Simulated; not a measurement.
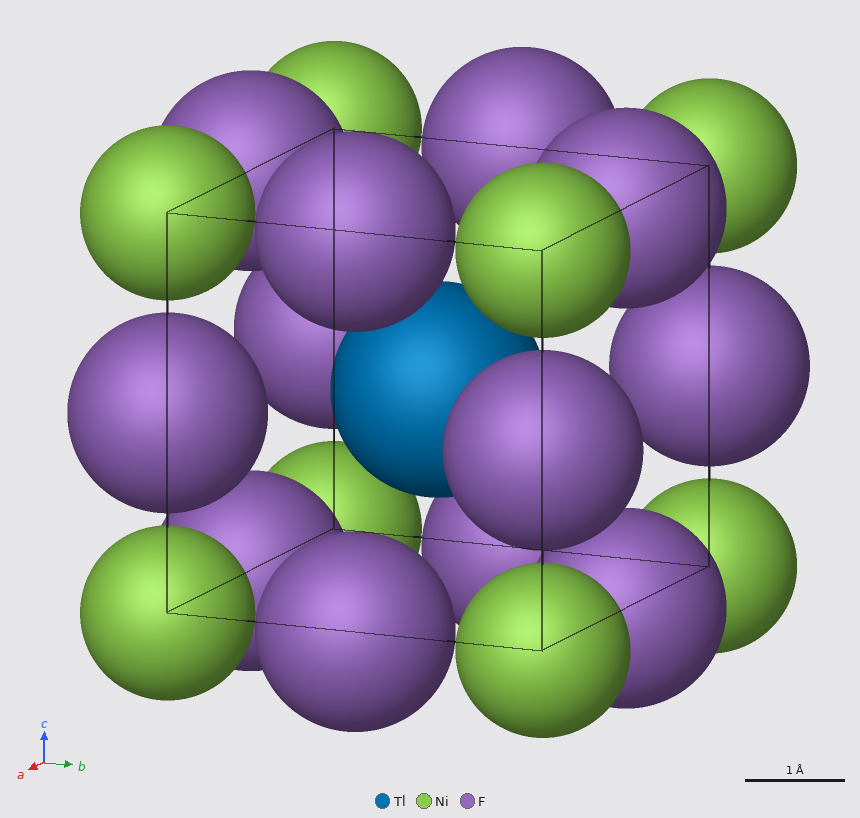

The crystal in a space-filling representation, seen slightly off an axis. The edges of the conventional unit cell are marked.

Unit-cell dimensions: a = 4.171 Å, b = 4.171 Å, c = 4.171 Å, α = 90.00°, β = 90.00°, γ = 90.00°.

What ratio of elements does the structure have?

TlNiF3. The cell holds 1 Tl, 1 Ni, 3 F, counting shared atoms by their share.

Determine the space group.

Pm-3m (No. 221), with Tl on 1b, Ni on 1a and F on 3d.

Structure type?

Cubic perovskite.

The structure comes from a structure listed in the Materials Project. What is shown is the relaxed result from DFT PBE+U, scalar-relativistic, plane waves, PAW.

The PBE+U cell relaxation behind this (10 atoms in its input) needed 93 s (wall time) on one thread of Arm Neoverse V1, with a peak memory of 0.63 GiB. The host was shared, so the time is rough. The program was a development build.
